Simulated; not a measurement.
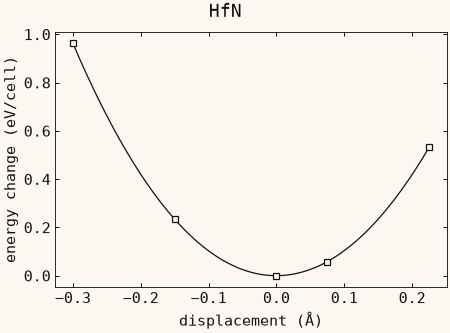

The figure shows the energy change against displacement for HfN, space group P6_3/mmc (No. 194).

The given structure:
```
CELL_PARAMETERS angstrom
3.12771 0.00000 0.00000
-1.56385 2.70867 0.00000
0.00000 0.00000 5.39094
ATOMIC_POSITIONS crystal
Hf 0.66667 0.33333 0.75000
Hf 0.33333 0.66667 0.25000
N 0.00000 0.00000 0.00000
N 0.00000 0.00000 0.50000
```

Computed with an electronic-structure code: all atoms of one element of a crystal moved along a line, all else fixed, by plane-wave density functional theory with PAW datasets, free energies less that of the undisturbed cell, pressure positive in compression; scalar-relativistic. Level: PBEsol, no spin polarisation.

- wave cutoff: 420 eV
- k mesh: 18×18×10
- occupations: Gaussian
- smearing width: 0.15 eV
- k shift: (0, 0, 0) (mesh steps)
- start: relaxed
- moved element: Hf
- direction: (−0.5, −0.866, 0) (Cartesian unit vector)

From this curve and the settings, what does the calculation give for the force along the direction (sum over moved atoms) and pressure at the same points?

The force along the direction (sum over moved atoms) falls from 6.6 eV/Å at displacement −0.300 Å to −4.8 eV/Å at 0.225 Å, and changes sign near 0.00 Å. The pressure goes from 11.8 GPa at displacement −0.300 Å to 6.6 GPa at 0.225 Å, not monotonically, with a low of 0.0 GPa at 0.000 Å.

```
displacement (Å)  force along the direction (sum over moved atoms) (eV/Å)  pressure (GPa)
          -0.300                                                      6.6            11.8
          -0.150                                                      3.1             2.9
           0.000                                                      0.0             0.0
           0.075                                                     -1.6             0.7
           0.225                                                     -4.8             6.6
```

Run times: 5 of the runs behind this (PBEsol single point; inputs of 4 atoms) took 30 to 76 s of wall time each (median 68 s), on 1 to 2 threads of AMD EPYC (Zen 3) or Intel Xeon Platinum 8375C (Ice Lake). Launch command of the longest: `dft run input.yaml --threads 1 --pin off --max-ram 2560MiB --backend cpu --events-out ev --progress --plain --runs-dir out`. The hosts were shared, so the times are rough. The program was a development build.
